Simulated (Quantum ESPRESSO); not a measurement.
## Ti: fields calculation (part 1 of 3)

Ti (2 atoms in the cell), computed with Kohn-Sham DFT of a periodic cell, rev-vdW-DF2, PseudoDojo 0.4.1 SR LDA standard, no spin polarisation (Quantum ESPRESSO 7.5).

The structure derives from an entry of the Crystallography Open Database.

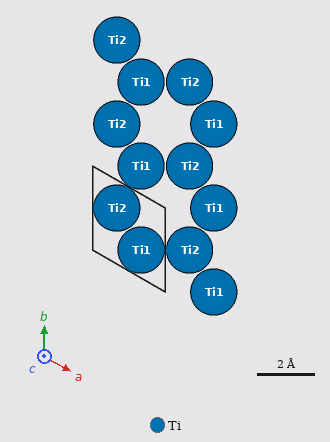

*The structure as given in the input (spheres-only view of the cell of the calculation, repeated 2 × 3 × 1, along the c axis; atoms are numbered from 1 in the order of the input). An atom can appear more than once, as a periodic image.*

### Key numbers

| quantity | value |
| --- | --- |
| outcome | converged |
| space group (tolerance 0.01 Å) | P6₃/mmc (194) |
| electrons treated | 24 |
| free energy | −3237.0292 eV |
| Fermi energy | 12.988 eV |
| gap on the k-point mesh | none (metallic) |
| pressure | −4.31 GPa |
| largest force (length of the vector) | under 0.001 eV/Å |
| hardware | 1 thread of Intel Xeon @ 2.60GHz (Ice Lake), 24 GiB of memory available, shared host |
| wall time | 6.5 min |
| peak memory | 0.15 GiB |

Further notes kept with the run: potentials made for another functional. Points of doubt noted for this run: potentials made for another functional.

### The input
```
&CONTROL
  calculation = 'scf'
  prefix = 'pwscf'
  outdir = './tmp'
  pseudo_dir = './pseudo'
  tprnfor = .true.
  tstress = .true.
  disk_io = 'low'
/
&SYSTEM
  ibrav = 0
  nat = 2
  ntyp = 1
  ecutwfc = 84
  nbnd = 19
  input_dft = 'vdw-df2-b86r'
  occupations = 'smearing'
  smearing = 'fd'
  degauss = 0.00183747
/
&ELECTRONS
  conv_thr = 4d-10
  electron_maxstep = 120
  mixing_beta = 0.5
/
ATOMIC_SPECIES
Ti    47.8670 Ti.upf
CELL_PARAMETERS angstrom
   2.9500000000    0.0000000000    0.0000000000
  -1.4750000000    2.5547749412    0.0000000000
   0.0000000000    0.0000000000    4.6800000000
ATOMIC_POSITIONS crystal
Ti     0.6666666667    0.3333333333    0.7500000000
Ti     0.3333333333    0.6666666667    0.2500000000
K_POINTS automatic
10 10 6 0 0 0
```

### File pp_density.in
```
&INPUTPP
  prefix = 'pwscf'
  outdir = './tmp'
  filplot = 'density.dat'
  plot_num = 0
/
&PLOT
  nfile = 1
  filepp(1) = 'density.dat'
  iflag = 3
  output_format = 6
  fileout = 'density.cube'
/
```

### File pp_potential.in
```
&INPUTPP
  prefix = 'pwscf'
  outdir = './tmp'
  filplot = 'potential.dat'
  plot_num = 11
/
&PLOT
  nfile = 1
  filepp(1) = 'potential.dat'
  iflag = 3
  output_format = 6
  fileout = 'potential.cube'
/
```

### File pp_elf.in
```
&INPUTPP
  prefix = 'pwscf'
  outdir = './tmp'
  filplot = 'elf.dat'
  plot_num = 8
/
&PLOT
  nfile = 1
  filepp(1) = 'elf.dat'
  iflag = 3
  output_format = 6
  fileout = 'elf.cube'
/
```

### File pp_potential_ks.in
```
&INPUTPP
  prefix = 'pwscf'
  outdir = './tmp'
  filplot = 'potential_ks.dat'
  plot_num = 1
/
&PLOT
  nfile = 1
  filepp(1) = 'potential_ks.dat'
  iflag = 3
  output_format = 6
  fileout = 'potential_ks.cube'
/
```

Launched with:
```bash
OMP_NUM_THREADS=1 pw.x -in pw.in > pw.out
OMP_NUM_THREADS=1 pp.x -in pp_density.in > pp_density.out
OMP_NUM_THREADS=1 pp.x -in pp_potential.in > pp_potential.out
OMP_NUM_THREADS=1 pp.x -in pp_elf.in > pp_elf.out
OMP_NUM_THREADS=1 pp.x -in pp_potential_ks.in > pp_potential_ks.out
```

### The program's output
```
This program is part of the open-source Quantum ESPRESSO suite
     for quantum simulation of materials; please cite
         "P. Giannozzi et al., J. Phys.:Condens. Matter 21 395502 (2009);
         "P. Giannozzi et al., J. Phys.:Condens. Matter 29 465901 (2017);
         "P. Giannozzi et al., J. Chem. Phys. 152 154105 (2020);
          URL
     in publications or presentations arising from this work. More details at

     IMPORTANT: XC functional enforced from input :
     Exchange-correlation= VDW-DF2-B86R
                           (   1   4  26   0   2   0   0)
     Any further DFT definition will be discarded
     Please, verify this is what you really want

     Message from routine setup:
     using ibrav=0 with symmetry is DISCOURAGED, use correct ibrav instead

     G-vector sticks info
     --------------------
     sticks:   dense  smooth     PW     G-vecs:    dense   smooth      PW
     Sum         721     721    211                24711    24711    3981

     Using Slab Decomposition

     bravais-lattice index     =            0
     lattice parameter (alat)  =       5.5747  a.u.
     unit-cell volume          =     238.0220 (a.u.)^3
     number of atoms/cell      =            2
     number of atomic types    =            1
     number of electrons       =        24.00
     number of Kohn-Sham states=           19
     kinetic-energy cutoff     =      84.0000  Ry
     charge density cutoff     =     336.0000  Ry
     scf convergence threshold =      4.0E-10
     mixing beta               =       0.5000
     number of iterations used =            8  plain     mixing
     Exchange-correlation= VDW-DF2-B86R
                           (   1   4  26   0   2   0   0)

     celldm(1)=   5.574692  celldm(2)=   0.000000  celldm(3)=   0.000000
     celldm(4)=   0.000000  celldm(5)=   0.000000  celldm(6)=   0.000000

     crystal axes: (cart. coord. in units of alat)
               a(1) = (   1.000000   0.000000   0.000000 )
               a(2) = (  -0.500000   0.866025   0.000000 )
               a(3) = (   0.000000   0.000000   1.586441 )

     reciprocal axes: (cart. coord. in units 2 pi/alat)
               b(1) = (  1.000000  0.577350 -0.000000 )
               b(2) = (  0.000000  1.154701  0.000000 )
               b(3) = (  0.000000 -0.000000  0.630342 )

     PseudoPot. # 1 for Ti read from file:
     Ti.upf
     Pseudo is Norm-conserving + core correction, Zval = 12.0
     Generated using ONCVPSP code by D. R. Hamann
     Using radial grid of 1568 points,  6 beta functions with:
                l(1) =   0
                l(2) =   0
                l(3) =   1
                l(4) =   1
                l(5) =   2
                l(6) =   2

     atomic species   valence    mass     pseudopotential
     Ti               12.00    47.86700     Ti( 1.00)

     24 Sym. Ops., with inversion, found (12 have fractional translation)

   Cartesian axes

     site n.     atom                  positions (alat units)
         1        Ti     tau(   1) = (   0.5000000   0.2886751   1.1898305  )
         2        Ti     tau(   2) = (  -0.0000000   0.5773503   0.3966102  )

     number of k points=    56  Fermi-Dirac smearing, width (Ry)=  0.0018
                       cart. coord. in units 2pi/alat
        k(    1) = (   0.0000000   0.0000000   0.0000000), wk =   0.0033333
        k(    2) = (   0.0000000   0.0000000   0.1050570), wk =   0.0066667
        k(    3) = (   0.0000000   0.0000000   0.2101140), wk =   0.0066667
        k(    4) = (   0.0000000   0.0000000  -0.3151709), wk =   0.0033333
        k(    5) = (   0.0000000   0.1154701   0.0000000), wk =   0.0200000
        k(    6) = (   0.0000000   0.1154701   0.1050570), wk =   0.0400000
        k(    7) = (   0.0000000   0.1154701   0.2101140), wk =   0.0400000
        k(    8) = (   0.0000000   0.1154701  -0.3151709), wk =   0.0200000
        k(    9) = (   0.0000000   0.2309401   0.0000000), wk =   0.0200000
        k(   10) = (   0.0000000   0.2309401   0.1050570), wk =   0.0400000
        k(   11) = (   0.0000000   0.2309401   0.2101140), wk =   0.0400000
        k(   12) = (   0.0000000   0.2309401  -0.3151709), wk =   0.0200000
        k(   13) = (   0.0000000   0.3464102   0.0000000), wk =   0.0200000
        k(   14) = (   0.0000000   0.3464102   0.1050570), wk =   0.0400000
        k(   15) = (   0.0000000   0.3464102   0.2101140), wk =   0.0400000
        k(   16) = (   0.0000000   0.3464102  -0.3151709), wk =   0.0200000
        k(   17) = (   0.0000000   0.4618802   0.0000000), wk =   0.0200000
        k(   18) = (   0.0000000   0.4618802   0.1050570), wk =   0.0400000
        k(   19) = (   0.0000000   0.4618802   0.2101140), wk =   0.0400000
        k(   20) = (   0.0000000   0.4618802  -0.3151709), wk =   0.0200000
        k(   21) = (   0.0000000  -0.5773503   0.0000000), wk =   0.0100000
        k(   22) = (   0.0000000  -0.5773503   0.1050570), wk =   0.0200000
        k(   23) = (   0.0000000  -0.5773503   0.2101140), wk =   0.0200000
        k(   24) = (   0.0000000  -0.5773503  -0.3151709), wk =   0.0100000
        k(   25) = (   0.1000000   0.1732051   0.0000000), wk =   0.0200000
        k(   26) = (   0.1000000   0.1732051   0.1050570), wk =   0.0400000
        k(   27) = (   0.1000000   0.1732051   0.2101140), wk =   0.0400000
        k(   28) = (   0.1000000   0.1732051  -0.3151709), wk =   0.0200000
        k(   29) = (   0.1000000   0.2886751   0.0000000), wk =   0.0400000
        k(   30) = (   0.1000000   0.2886751   0.1050570), wk =   0.0800000
        k(   31) = (   0.1000000   0.2886751   0.2101140), wk =   0.0800000
        k(   32) = (   0.1000000   0.2886751  -0.3151709), wk =   0.0400000
        k(   33) = (   0.1000000   0.4041452   0.0000000), wk =   0.0400000
        k(   34) = (   0.1000000   0.4041452   0.1050570), wk =   0.0800000
        k(   35) = (   0.1000000   0.4041452   0.2101140), wk =   0.0800000
        k(   36) = (   0.1000000   0.4041452  -0.3151709), wk =   0.0400000
        k(   37) = (   0.1000000   0.5196152   0.0000000), wk =   0.0400000
        k(   38) = (   0.1000000   0.5196152   0.1050570), wk =   0.0800000
        k(   39) = (   0.1000000   0.5196152   0.2101140), wk =   0.0800000
        k(   40) = (   0.1000000   0.5196152  -0.3151709), wk =   0.0400000
        k(   41) = (   0.2000000   0.3464102   0.0000000), wk =   0.0200000
        k(   42) = (   0.2000000   0.3464102   0.1050570), wk =   0.0400000
        k(   43) = (   0.2000000   0.3464102   0.2101140), wk =   0.0400000
        k(   44) = (   0.2000000   0.3464102  -0.3151709), wk =   0.0200000
        k(   45) = (   0.2000000   0.4618802   0.0000000), wk =   0.0400000
        k(   46) = (   0.2000000   0.4618802   0.1050570), wk =   0.0800000
        k(   47) = (   0.2000000   0.4618802   0.2101140), wk =   0.0800000
        k(   48) = (   0.2000000   0.4618802  -0.3151709), wk =   0.0400000
        k(   49) = (   0.2000000   0.5773503   0.0000000), wk =   0.0200000
        k(   50) = (   0.2000000   0.5773503   0.1050570), wk =   0.0400000
        k(   51) = (   0.2000000   0.5773503   0.2101140), wk =   0.0400000
        k(   52) = (   0.2000000   0.5773503  -0.3151709), wk =   0.0200000
        k(   53) = (   0.3000000   0.5196152   0.0000000), wk =   0.0200000
        k(   54) = (   0.3000000   0.5196152   0.1050570), wk =   0.0400000
        k(   55) = (   0.3000000   0.5196152   0.2101140), wk =   0.0400000
        k(   56) = (   0.3000000   0.5196152  -0.3151709), wk =   0.0200000

     Dense  grid:    24711 G-vectors     FFT dimensions: (  36,  36,  54)

     Initial potential from superposition of free atoms

     starting charge      23.9973, renormalised to      24.0000

     %%%%%%%%%%%%%%%%%%%%%%%%%%%%%%%%%%%%%%%%%%%%%%%%%%%%%%%%%%%%%%%%%%%%%%%%
     %                                                                      %
     % You are using vdW-DF, which was implemented by the Thonhauser group. %
     % Please cite the following two papers that made this development      %
     % possible and the two reviews that describe the various versions:     %
     %                                                                      %
     %   T. Thonhauser et al., PRL 115, 136402 (2015).                      %
     %   T. Thonhauser et al., PRB 76, 125112 (2007).                       %
     %   K. Berland et al., Rep. Prog. Phys. 78, 066501 (2015).             %
     %   D.C. Langreth et al., J. Phys.: Condens. Matter 21, 084203 (2009). %
     %                                                                      %
     % If you are calculating stress with vdW-DF, please also cite:         %
     %                                                                      %
     %   R. Sabatini et al., J. Phys.: Condens. Matter 24, 424209 (2012).   %
     %                                                                      %
     %%%%%%%%%%%%%%%%%%%%%%%%%%%%%%%%%%%%%%%%%%%%%%%%%%%%%%%%%%%%%%%%%%%%%%%%

     %%%%%%%%%%%%%%%%%%%%%%%%%%%%%%%%%%%%%%%%%%%%%%%%%%%%%%%%%%%%%%%%%%%%%%%%
     %                                                                      %
     %  vdW-DF NEWS:                                                        %
     %                                                                      %
     %  * vdW-DF3 is now available. DOI: 10.1021/acs.jctc.0c00471           %
     %    use with input_dft = 'vdW-DF3-opt1' or 'vdW-DF3-opt2'             %
     %                                                                      %
     %  * Unscreened and range-separated hybrid vdW-DF-cx functionals       %
     %    DOI: 10.1063/1.4986522 and 10.1088/1361-648X/ac2ad2               %
     %    use with input_dft = 'vdW-DF-cx0'    and 'vdW-DF-ahcx'            %
     %  * Unscreened and range-separated hybrid vdW-DF2-b86r functionals    %
     %    DOI: 10.1063/1.4986522 and DOI: 10.1103/PhysRevX.12.041003        %
     %    use with input_dft = 'vdW-DF2-br0' and 'vdW-DF2-ahbr'             %
     %                                                                      %
     %%%%%%%%%%%%%%%%%%%%%%%%%%%%%%%%%%%%%%%%%%%%%%%%%%%%%%%%%%%%%%%%%%%%%%%%

     Starting wfcs are   20 randomized atomic wfcs

     Self-consistent Calculation

     iteration #  1     ecut=    84.00 Ry     beta= 0.50
     Davidson diagonalization with overlap
     ethr =  1.00E-02,  avg # of iterations =  3.1

     Threshold (ethr) on eigenvalues was too large:
     Diagonalizing with lowered threshold

     Davidson diagonalization with overlap
     ethr =  9.60E-05,  avg # of iterations =  4.3

     total energy              =    -237.90723165 Ry
     estimated scf accuracy    <       0.04672006 Ry

     iteration #  2     ecut=    84.00 Ry     beta= 0.50
     Davidson diagonalization with overlap
     ethr =  1.95E-04,  avg # of iterations =  2.0

     total energy              =    -237.91690955 Ry
     estimated scf accuracy    <       0.00260221 Ry

     iteration #  3     ecut=    84.00 Ry     beta= 0.50
     Davidson diagonalization with overlap
     ethr =  1.08E-05,  avg # of iterations =  2.5

     total energy              =    -237.91718902 Ry
     estimated scf accuracy    <       0.00054058 Ry

     iteration #  4     ecut=    84.00 Ry     beta= 0.50
     Davidson diagonalization with overlap
     ethr =  2.25E-06,  avg # of iterations =  2.2

     total energy              =    -237.91723419 Ry
     estimated scf accuracy    <       0.00007323 Ry

     iteration #  5     ecut=    84.00 Ry     beta= 0.50
     Davidson diagonalization with overlap
     ethr =  3.05E-07,  avg # of iterations =  3.4

     total energy              =    -237.91725884 Ry
     estimated scf accuracy    <       0.00000699 Ry

     iteration #  6     ecut=    84.00 Ry     beta= 0.50
     Davidson diagonalization with overlap
     ethr =  2.91E-08,  avg # of iterations =  2.3

     total energy              =    -237.91726035 Ry
     estimated scf accuracy    <       0.00000003 Ry

     iteration #  7     ecut=    84.00 Ry     beta= 0.50
     Davidson diagonalization with overlap
     ethr =  1.24E-10,  avg # of iterations =  5.6

     total energy              =    -237.91726038 Ry
     estimated scf accuracy    <       0.00000009 Ry

     iteration #  8     ecut=    84.00 Ry     beta= 0.50
     Davidson diagonalization with overlap
     ethr =  1.24E-10,  avg # of iterations =  4.0

     total energy              =    -237.91726041 Ry
     estimated scf accuracy    <       0.00000003 Ry

     iteration #  9     ecut=    84.00 Ry     beta= 0.50
     Davidson diagonalization with overlap
     ethr =  1.22E-10,  avg # of iterations =  2.0

     End of self-consistent calculation

          k = 0.0000 0.0000 0.0000 (  3067 PWs)   bands (ev):

   -43.4369 -43.3046 -20.2971 -19.6735 -19.6735 -19.6176 -19.5771 -19.5771
     6.9547  10.3783  13.7344  13.7344  13.8046  13.8233  14.2130  14.2130
    14.5610  14.5610  16.0359

          k = 0.0000 0.0000 0.1051 (  3074 PWs)   bands (ev):

   -43.4281 -43.3135 -20.2532 -19.6671 -19.6671 -19.6649 -19.5836 -19.5836
     7.1836  10.2551  13.4366  13.6435  13.6435  13.7015  14.0965  14.0965
    14.7945  14.7945  16.0422

          k = 0.0000 0.0000 0.2101 (  3110 PWs)   bands (ev):

   -43.4041 -43.3380 -20.1322 -19.7927 -19.6495 -19.6495 -19.6013 -19.6013
     7.8333   9.7192  13.0019  13.3918  13.5698  13.5698  13.8518  13.8518
    15.2541  15.2541  15.9642

          k = 0.0000 0.0000-0.3152 (  3122 PWs)   bands (ev):

   -43.3711 -43.3711 -19.9641 -19.9641 -19.6254 -19.6254 -19.6254 -19.6254
     8.7754   8.7754  13.0627  13.0627  13.6440  13.6440  13.6440  13.6440
    15.6912  15.6912  15.6912

          k = 0.0000 0.1155 0.0000 (  3080 PWs)   bands (ev):

   -43.4274 -43.3008 -20.2762 -19.7164 -19.6878 -19.6266 -19.6216 -19.5828
     7.2293  10.5903  13.3040  13.3349  13.9260  14.0494  14.1569  14.3831
    14.4145  14.4165  16.1107

          k = 0.0000 0.1155 0.1051 (  3077 PWs)   bands (ev):

   -43.4190 -43.3094 -20.2359 -19.7089 -19.6877 -19.6808 -19.6111 -19.5899
     7.4517  10.4783  12.9857  13.3414  13.7940  13.7986  14.0872  14.2453
    14.7157  14.7523  16.0980

          k = 0.0000 0.1155 0.2101 (  3081 PWs)   bands (ev):

   -43.3960 -43.3327 -20.1249 -19.8118 -19.6856 -19.6616 -19.6271 -19.6092
     8.0842   9.9464  12.7008  13.3284  13.4149  13.7126  13.8794  14.0012
    15.2049  15.2591  15.9792

          k = 0.0000 0.1155-0.3152 (  3092 PWs)   bands (ev):

   -43.3645 -43.3645 -19.9704 -19.9704 -19.6558 -19.6558 -19.6355 -19.6355
     9.0071   9.0071  12.8949  12.8949  13.5997  13.5997  13.7902  13.7902
    15.6683  15.6684  15.7628

          k = 0.0000 0.2309 0.0000 (  3094 PWs)   bands (ev):

   -43.4018 -43.2917 -20.2177 -19.8295 -19.7348 -19.7235 -19.6536 -19.5992
     8.0020  11.0863  12.4762  12.8002  13.7721  14.0976  14.1595  14.4658
    14.5871  14.8540  16.2494

          k = 0.0000 0.2309 0.1051 (  3088 PWs)   bands (ev):

   -43.3945 -43.2991 -20.1900 -19.8180 -19.7763 -19.7153 -19.6529 -19.6076
     8.2007  11.0161  12.2682  12.8538  13.6410  13.9989  14.0212  14.5919
    14.8440  14.8705  16.1992

          k = 0.0000 0.2309 0.2101 (  3089 PWs)   bands (ev):

   -43.3745 -43.3194 -20.1126 -19.8844 -19.7695 -19.6926 -19.6740 -19.6305
     8.7672  10.4973  12.2269  12.9526  13.2780  13.7822  14.0147  14.4083
    15.2036  15.3609  16.0072

          k = 0.0000 0.2309-0.3152 (  3074 PWs)   bands (ev):

   -43.3470 -43.3470 -20.0024 -20.0024 -19.7186 -19.7186 -19.6616 -19.6616
     9.6038   9.6038  12.5961  12.5961  13.4384  13.4384  14.1595  14.1595
    15.6515  15.6515  15.9695

          k = 0.0000 0.3464 0.0000 (  3092 PWs)   bands (ev):

   -43.3678 -43.2825 -20.1342 -19.9710 -19.8689 -19.7657 -19.6979 -19.6210
     9.1014  11.3490  11.7887  12.4617  13.6965  13.7705  13.8844  15.2308
    15.2515  15.5034  16.3581

          k = 0.0000 0.3464 0.1051 (  3097 PWs)   bands (ev):

   -43.3622 -43.2883 -20.1393 -19.9441 -19.8956 -19.7561 -19.6932 -19.6308
     9.2409  11.3153  11.7354  12.5281  13.4722  13.8622  13.9660  15.2473
    15.3275  15.4136  16.2811

          k = 0.0000 0.3464 0.2101 (  3095 PWs)   bands (ev):

   -43.3466 -43.3039 -20.1268 -20.0004 -19.8382 -19.7298 -19.7070 -19.6575
     9.6380  10.8727  11.9685  12.6198  13.2749  13.8026  14.1249  14.9532
    15.5380  15.6254  16.0754

          k = 0.0000 0.3464-0.3152 (  3092 PWs)   bands (ev):

   -43.3253 -43.3253 -20.0775 -20.0775 -19.7588 -19.7588 -19.6938 -19.6938
    10.2251  10.2251  12.3803  12.3803  13.4545  13.4545  14.5167  14.5167
    15.8019  15.8019  16.2334

          k = 0.0000 0.4619 0.0000 (  3112 PWs)   bands (ev):

   -43.3366 -43.2787 -20.0861 -20.0477 -19.9734 -19.7986 -19.7527 -19.6396
    10.1718  11.1390  11.3505  12.3930  13.5385  13.6777  13.9723  15.9423
    16.1354  16.2282  16.4168

          k = 0.0000 0.4619 0.1051 (  3114 PWs)   bands (ev):

   -43.3327 -43.2826 -20.1460 -20.0241 -19.9513 -19.7881 -19.7374 -19.6504
    10.1657  11.0762  11.5629  12.2969  13.6732  13.7733  14.0043  15.9113
    15.9733  16.1433  16.3619

          k = 0.0000 0.4619 0.2101 (  3092 PWs)   bands (ev):

   -43.3221 -43.2932 -20.1780 -20.0986 -19.8489 -19.7593 -19.7313 -19.6798
    10.2450  10.8457  11.8923  12.3678  13.7028  14.0613  14.1976  15.3318
    16.0498  16.0773  16.2680

          k = 0.0000 0.4619-0.3152 (  3094 PWs)   bands (ev):
```
